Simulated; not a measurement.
**LaTiO₃: one change and its effect**

System: LaTiO₃ (Pnma, 20 atoms in the cell).
Method of the first run: DFT PBE+U, scalar-relativistic, plane waves, PAW, Ueff = 3 eV on Ti d, spin-polarised.

The structure derives from an entry of the Crystallography Open Database. Text and figures count atoms from 1; the logs count them from 0 in places.

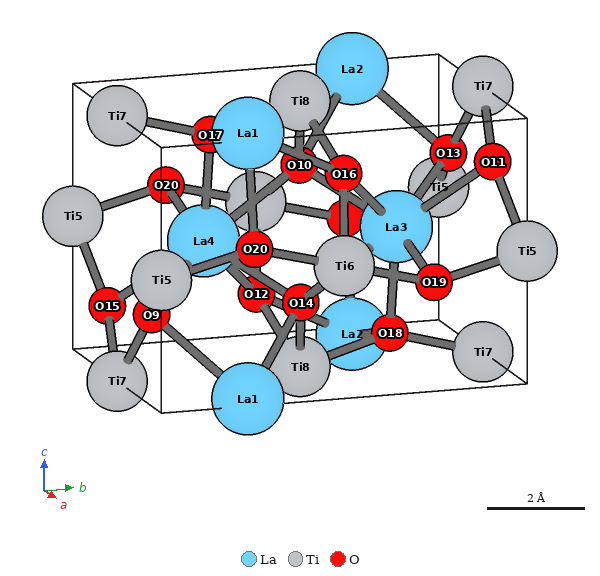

Figure 1. The input geometry (ball-and-stick view of the cell of the calculation, seen slightly off an axis; atoms are numbered from 1 in the order of the input).

## The input, the first run
```yaml
crystal:
  lattice:
    - [5.7794712109, 0.0, 0.0]
    - [0.0, 7.9486307276, 0.0]
    - [0.0, 0.0, 5.6418473162]
  atoms:
    - { symbol: La, position: [0.9436447675, 0.25, 0.0128233136] }
    - { symbol: La, position: [0.0563552325, 0.75, 0.9871766864] }
    - { symbol: La, position: [0.5563552325, 0.75, 0.5128233136] }
    - { symbol: La, position: [0.4436447675, 0.25, 0.4871766864] }
    - { symbol: Ti, position: [0.0, 0.0, 0.5], spin: 1.0 }
    - { symbol: Ti, position: [0.0, 0.5, 0.5], spin: 1.0 }
    - { symbol: Ti, position: [0.5, 0.0, 0.0], spin: 1.0 }
    - { symbol: Ti, position: [0.5, 0.5, 0.0], spin: -1.0 }
    - { symbol: O, position: [0.6988371814, 0.0461013193, 0.293900368] }
    - { symbol: O, position: [0.3011628186, 0.5461013193, 0.706099632] }
    - { symbol: O, position: [0.8011628186, 0.9538986807, 0.793900368] }
    - { symbol: O, position: [0.1988371814, 0.4538986807, 0.206099632] }
    - { symbol: O, position: [0.3011628186, 0.9538986807, 0.706099632] }
    - { symbol: O, position: [0.6988371814, 0.4538986807, 0.293900368] }
    - { symbol: O, position: [0.1988371814, 0.0461013193, 0.206099632] }
    - { symbol: O, position: [0.8011628186, 0.5461013193, 0.793900368] }
    - { symbol: O, position: [0.5191260543, 0.25, 0.9056039212] }
    - { symbol: O, position: [0.4808739457, 0.75, 0.0943960788] }
    - { symbol: O, position: [0.9808739457, 0.75, 0.4056039212] }
    - { symbol: O, position: [0.0191260543, 0.25, 0.5943960788] }
basis:
  ecutwfc: 420
  ecutrho_ratio: 4
kpoints:
  mp_grid: { grid: [3, 2, 3] }
hamiltonian:
  xc: pbe
  hubbard: { sites: [{ species: Ti, l: d, u_eff: 3.0 }] }
scf:
  occupations: { method: gaussian, width: 0.05 }
output:
  forces: true
  stress: true
  eigenvalues: true
  populations: true
  hubbard: { sites: [{ species: La, l: f }, { species: Ti, l: d }] }
magnetization:
  spin_polarized: true
```

Command:
```bash
dft run input.yaml --threads 8 --pin off --max-ram 22528MiB --backend cpu --events-out ev --progress --plain --runs-dir out
```

Hardware: 8 threads of AMD EPYC (Zen 5), 192 GiB of memory available, shared host.

## Output, shortened to warnings, some set-up lines, iterations and results (the first run)
```
Basis set: ecut = 420 eV, 5067 PW (Γ), exchange–correlation on 80×108×80 points (8 copies of the dense FFT grid, shifted against one another)
Symmetry: 2 space group operations
k-points: 10 of 18
Initial density: superposition of atomic densities (chi_scale 0.1, normalization cell, long waves kept (reshape's long-wave potential 0.00 eV rms))
[...]
SCF iter   1: F=—  HF=-41832.940691 eV  |F-HF|=—  |Δ(HF+E_count)|=         —  Δρ=4.52e-2 (↑4.52e-2 ↓3.33e-2)  dr2=2.19e1  dr2_m=5.93e-1  M=1.474 μB ∫|m|=3.077 μB  β_m=0.30  …
SCF iter   2: F=—  HF=-41831.676997 eV  |F-HF|=—  |Δ(HF+E_count)|=    1.26e0  Δρ=2.11e-2 (↑2.11e-2 ↓1.96e-2)  dr2=2.63e0  dr2_m=2.09e-1  M=1.795 μB ∫|m|=3.874 μB  β_m=1.00  …
SCF iter   3: F=—  HF=-41832.477673 eV  |F-HF|=—  |Δ(HF+E_count)|=   8.01e-1  Δρ=1.73e-2 (↑1.73e-2 ↓1.39e-2)  dr2=1.69e0  dr2_m=7.39e-2  M=2.000 μB ∫|m|=4.082 μB  β_m=1.00  …
SCF iter   4: F=—  HF=-41833.012241 eV  |F-HF|=—  |Δ(HF+E_count)|=   5.35e-1  Δρ=5.06e-3 (↑5.06e-3 ↓4.74e-3)  dr2=1.61e-1  dr2_m=6.70e-3  M=2.000 μB ∫|m|=4.077 μB  β_m=0.30  …
SCF iter   5: F=—  HF=-41833.425667 eV  |F-HF|=—  |Δ(HF+E_count)|=   4.13e-1  Δρ=4.19e-3 (↑4.19e-3 ↓3.23e-3)  dr2=6.93e-2  dr2_m=1.52e-2  M=2.000 μB ∫|m|=4.102 μB  β_m=1.00  …
[... 29 lines ...]
SCF 1 converged in 34 iterations: F = -41834.169416 eV  dr2 = 4.67e-8
SCF iter   1: F=—  HF=-41834.169416 eV  |F-HF|=—  |Δ(HF+E_count)|=         —  Δρ=3.19e-6 (↑3.19e-6 ↓2.57e-6)  dr2=4.67e-8  dr2_m=4.57e-9  M=2.000 μB ∫|m|=4.072 μB  …
SCF iter   2: F=—  HF=-41834.166980 eV  |F-HF|=—  |Δ(HF+E_count)|=   2.44e-3  Δρ=1.56e-3 (↑1.56e-3 ↓1.25e-3)  dr2=1.93e-2  dr2_m=1.74e-4  M=2.000 μB ∫|m|=4.074 μB  …
SCF iter   3: F=—  HF=-41834.166128 eV  |F-HF|=—  |Δ(HF+E_count)|=   8.52e-4  Δρ=4.18e-4 (↑3.89e-4 ↓4.18e-4)  dr2=1.95e-3  dr2_m=3.55e-5  M=2.000 μB ∫|m|=4.073 μB  …
SCF iter   4: F=—  HF=-41834.169431 eV  |F-HF|=—  |Δ(HF+E_count)|=   3.30e-3  Δρ=1.12e-4 (↑1.12e-4 ↓9.44e-5)  dr2=1.62e-4  dr2_m=1.74e-6  M=2.000 μB ∫|m|=4.073 μB  …
an SCF along what the orbitals of the run's state read of its open shells (or to have them read: on a GPU, or by another smearing), with the run's symmetry operations kept, reached no lower state that the run goes on to. This is no proof of a minimum
SCF converged after 34 iterations
Magnetization: 2.0000 μB (83.0000 up, 81.0000 down)
Absolute magnetization: 4.0456 μB (∫|ρ↑−ρ↓|, with the PAW one-centre terms)
Spin contamination: 1.0030 ħ² per cell (⟨S²⟩ above its minimum at these occupations)
Per-site moments (μB) at R_I (Å): [(0.0075345968296291355, 0.9902769935185006), (0.007534596829629168, 0.9902769935185007), (0.011059652252944956, 0.9902769935185006), (0.011059652252944991, 0.9902769935185004), (0.68165492595856, 0.8458072784831882), (0.6659983700031195, 0.8458072784831883), …
Free energy (F): -41834.169416 eV
Harris-Foulkes:  -41834.169416 eV  (|F-HF|=1.65e-8)
Internal energy: -41834.169416 eV  (E = F + TS)
E sigma→0 (E₀):  -41834.169416 eV
Fermi energy:    13.522589 eV
--- Per-component energies (eV) ---
  E_band       = -557.893890
  E_kinetic    = 3964.103720
  E_local      = -8353.205959  (includes V_loc(G=0)·N_el)
  E_nonlocal   = 987.606209
  E_hartree    = 3213.451958
  E_xc         = -1843.125382
  E_vxc        = -2221.576452  (∫ρ·V_xc dr)
  E_hubbard    = 7.142032  (on-site DFT+U / exact-exchange correction)
  E_vhub       = 0.426497  (the Hubbard potential's part of the band-sum identity)
  E_paw        = -27751.880436  (= ΣΔE_a)
  E_vpaw       = -1362.179836  (= ΣTr[D̂ρ^β])
  E_aug_tail   = 0.029819  (compensation charges beyond the density's cutoff)
  E_ewald      = -12058.291376
  E_smearing   = -0.000000  (= −TS)
  E_closure    = -0.000000  (closes the sum)
  Σ components = -41834.169416   (vs F -41834.169416, Δ=0.00e0)
--- Forces (eV/Å), atoms counted from 1 ---
  atom   1  La    -0.03356782     0.02539188    -0.00531527
  atom   2  La     0.03356782    -0.02539188     0.00531527
  atom   3  La     0.02053632    -0.02666261    -0.01616047
  atom   4  La    -0.02053632     0.02666261     0.01616047
[...]
```

The second run used a changed input.

## The two runs side by side

| quantity | the first run | the second run |
| --- | --- | --- |
| outcome | converged | converged |
| free energy per atom (eV) | −2091.7085 | −2091.7089 |
| gap on the mesh (eV) | 1.56 | 1.66 |
| net moment of the cell (μB) | 2.00 | 0.00 |
| absolute moment of the cell (μB) | 4.05 | 4.05 |
| pressure (GPa) | −0.01 | −0.03 |
| largest force (eV/Å) | 0.042 | 0.038 |
| irreducible k-points | 10 | 8 |
| plane waves at Γ | 5067 | 5067 |
| wall time (shared host) | 25 s | 31 s |

What was changed in the input?

The change (lines with − go, lines with + come):
```diff
-    - { symbol: Ti, position: [0.0, 0.5, 0.5], spin: 1.0 }
+    - { symbol: Ti, position: [0.0, 0.5, 0.5], spin: -1.0 }
```

With the same functional and potentials, the second run lies 0.40 meV per atom lower. The gap on the mesh goes from 1.56 to 1.66 eV. The net moment of the cell goes from 2.00 to 0.00 μB. The irreducible k-points go from 10 to 8.

## Output, shortened to warnings, some set-up lines, iterations and results (the second run)
```
Basis set: ecut = 420 eV, 5067 PW (Γ), exchange–correlation on 80×108×80 points (8 copies of the dense FFT grid, shifted against one another)
Symmetry: 4 space group operations
k-points: 8 of 18
Initial density: superposition of atomic densities (chi_scale 0.1, normalization cell, long waves kept (reshape's long-wave potential 0.00 eV rms))
[...]
SCF iter   1: F=—  HF=-41832.993216 eV  |F-HF|=—  |Δ(HF+E_count)|=         —  Δρ=3.85e-2 (↑3.85e-2 ↓3.85e-2)  dr2=2.12e1  dr2_m=4.79e-1  M=-0.000 μB ∫|m|=2.938 μB  β_m=0.30  …
SCF iter   2: F=—  HF=-41831.765972 eV  |F-HF|=—  |Δ(HF+E_count)|=    1.23e0  Δρ=1.96e-2 (↑1.96e-2 ↓1.96e-2)  dr2=2.54e0  dr2_m=1.79e-1  M=-0.000 μB ∫|m|=3.931 μB  β_m=1.00  …
SCF iter   3: F=—  HF=-41832.484283 eV  |F-HF|=—  |Δ(HF+E_count)|=   7.18e-1  Δρ=1.54e-2 (↑1.54e-2 ↓1.54e-2)  dr2=1.64e0  dr2_m=7.02e-2  M=-0.000 μB ∫|m|=4.069 μB  β_m=1.00  …
SCF iter   4: F=—  HF=-41833.001421 eV  |F-HF|=—  |Δ(HF+E_count)|=   5.17e-1  Δρ=4.96e-3 (↑4.96e-3 ↓4.96e-3)  dr2=1.40e-1  dr2_m=6.53e-3  M=0.000 μB ∫|m|=4.078 μB  β_m=0.30  …
SCF iter   5: F=—  HF=-41833.423941 eV  |F-HF|=—  |Δ(HF+E_count)|=   4.23e-1  Δρ=3.73e-3 (↑3.73e-3 ↓3.73e-3)  dr2=6.85e-2  dr2_m=1.70e-2  M=0.000 μB ∫|m|=4.113 μB  β_m=1.00  …
[... 26 lines ...]
SCF iter   4: F=—  HF=-41834.177377 eV  |F-HF|=—  |Δ(HF+E_count)|=   5.86e-3  Δρ=5.25e-5 (↑5.24e-5 ↓5.25e-5)  dr2=2.16e-5  dr2_m=2.14e-6  M=0.000 μB ∫|m|=4.060 μB  …
SCF iter   1: F=—  HF=-41834.177425 eV  |F-HF|=—  |Δ(HF+E_count)|=         —  Δρ=2.39e-6 (↑2.35e-6 ↓2.39e-6)  dr2=3.68e-8  dr2_m=3.00e-9  M=0.000 μB ∫|m|=4.060 μB  …
SCF iter   2: F=—  HF=-41834.183508 eV  |F-HF|=—  |Δ(HF+E_count)|=   6.08e-3  Δρ=2.68e-3 (↑2.68e-3 ↓2.68e-3)  dr2=9.56e-2  dr2_m=8.01e-4  M=0.000 μB ∫|m|=4.061 μB  …
SCF iter   3: F=—  HF=-41834.171931 eV  |F-HF|=—  |Δ(HF+E_count)|=   1.16e-2  Δρ=6.33e-4 (↑6.33e-4 ↓6.33e-4)  dr2=4.90e-3  dr2_m=9.89e-5  M=0.000 μB ∫|m|=4.061 μB  …
SCF iter   4: F=—  HF=-41834.177402 eV  |F-HF|=—  |Δ(HF+E_count)|=   5.47e-3  Δρ=4.72e-5 (↑4.72e-5 ↓4.72e-5)  dr2=1.53e-5  dr2_m=1.42e-6  M=0.000 μB ∫|m|=4.060 μB  …
an SCF along what the orbitals of the run's state read of its open shells (or to have them read: on a GPU, or by another smearing), with 2 of the crystal's symmetry operations given up (10 k-points in place of 8), reached no lower state that the run goes on to. This is no proof of a minimum
SCF converged after 27 iterations
Magnetization: 0.0000 μB (82.0000 up, 82.0000 down)
Absolute magnetization: 4.0474 μB (∫|ρ↑−ρ↓|, with the PAW one-centre terms)
Spin contamination: 2.0035 ħ² per cell (⟨S²⟩ above its minimum at these occupations)
Per-site moments (μB) at R_I (Å): [(-4.023879282822268e-8, 0.9902769935185006), (-4.0238792737267966e-8, 0.9902769935185007), (-4.023879279159483e-8, 0.9902769935185006), (-4.0238792767048215e-8, 0.9902769935185004), (0.6733210409313298, 0.8458072784831882), (-0.6733209037172121, …
Free energy (F): -41834.177425 eV
Harris-Foulkes:  -41834.177425 eV  (|F-HF|=1.35e-8)
Internal energy: -41834.177425 eV  (E = F + TS)
E sigma→0 (E₀):  -41834.177425 eV
Fermi energy:    13.459434 eV
--- Per-component energies (eV) ---
  E_band       = -557.883432
  E_kinetic    = 3964.091026
  E_local      = -8353.234813  (includes V_loc(G=0)·N_el)
  E_nonlocal   = 987.607667
  E_hartree    = 3213.471294
  E_xc         = -1843.122452
  E_vxc        = -2221.573985  (∫ρ·V_xc dr)
  E_hubbard    = 7.156988  (on-site DFT+U / exact-exchange correction)
  E_vhub       = 0.450983  (the Hubbard potential's part of the band-sum identity)
  E_paw        = -27751.885578  (= ΣΔE_a)
  E_vpaw       = -1362.192059  (= ΣTr[D̂ρ^β])
  E_aug_tail   = 0.029818  (compensation charges beyond the density's cutoff)
  E_ewald      = -12058.291376
  E_smearing   = -0.000000  (= −TS)
  E_closure    = 0.000000  (closes the sum)
  Σ components = -41834.177425   (vs F -41834.177425, Δ=0.00e0)
--- Forces (eV/Å), atoms counted from 1 ---
  atom   1  La    -0.02363466     0.00000720    -0.02993420
  atom   2  La     0.02363466    -0.00000720     0.02993420
  atom   3  La     0.02363466    -0.00000720    -0.02993420
  atom   4  La    -0.02363466     0.00000720     0.02993420
[...]
```

For both runs: Warnings: no lower state was ruled out.
